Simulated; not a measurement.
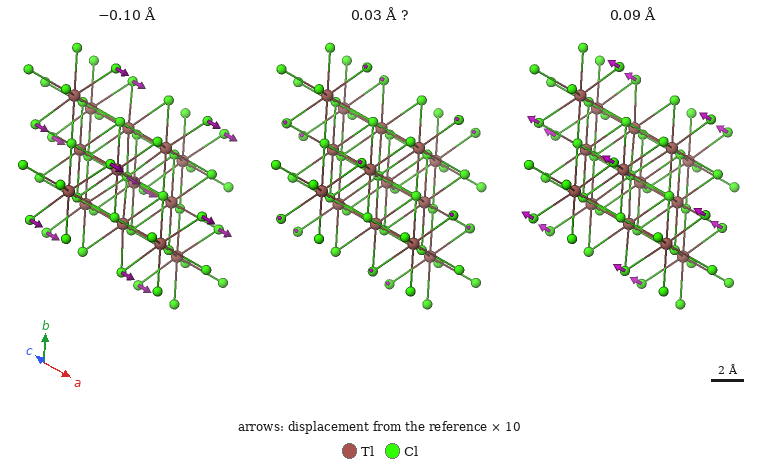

Energy scan for a crystal of TlCl (Pm-3m), in which a Cl atom (one in each cell of 8 atoms) is moved towards the nearest copy of atom 1 (Tl) at 3.393 Å, all else fixed. Style: ball-and-stick. Shown: the cell of the calculation, along the c axis, with a slight tilt. Purple arrows: displacements from the reference.

Method: DFT PBE+D3(BJ), scalar-relativistic, plane waves, PAW. (plane-wave cutoff 420 eV; k-point mesh 6 × 6 × 6; occupations gaussian; smearing width 0.05 eV; no spin polarisation). Energies (free energies at the smearing named) are counted from the relaxed crystal.

| displacement (Å) | E − E(ref) (meV/cell) |
| --- | --- |
| −0.10 | 3.80 |
| −0.06 | 1.34 |
| −0.02 | 0.15 |
| 0.00 | 0.00 |
| 0.03 | ? |
| 0.04 | 0.59 |
| 0.05 | 0.93 |
| 0.07 | 1.83 |
| 0.08 | 2.40 |
| 0.09 | 3.06 |

Estimate the missing energy from the other rows, and compare with the calculation.

A straight line between the two neighbours gives 0.44 meV/cell. A cubic through the four nearest rows (−0.02, 0.00, 0.04, 0.05) gives, with Lagrange weights, (−0.0714)(0.15) + (0.2500)(0.00) + (1.2500)(0.59) + (−0.4286)(0.93) = 0.33 meV/cell. The calculation gives 0.33 meV/cell, so the cubic is right to the digits shown and the straight line 0.11 meV/cell too high, as the curve bends upwards here.

The whole profile:

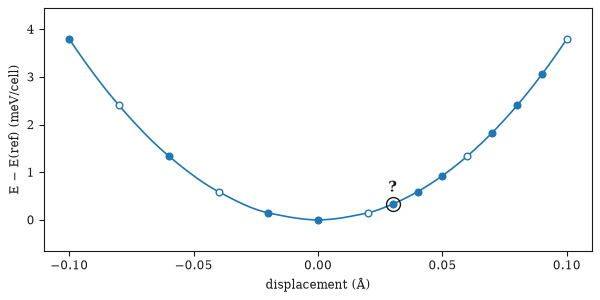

Run times: 10 of the runs behind this (PBE+D3(BJ) single point; inputs of 8 atoms) needed 8.7 to 34 s of wall time each (median 24 s), on one thread of Arm Neoverse V1. Launch command: `dft run input.yaml --threads 1 --pin off --max-ram 2560MiB --backend cpu --events-out ev --progress --plain --runs-dir out`. The hosts were shared, and the program was a development build.
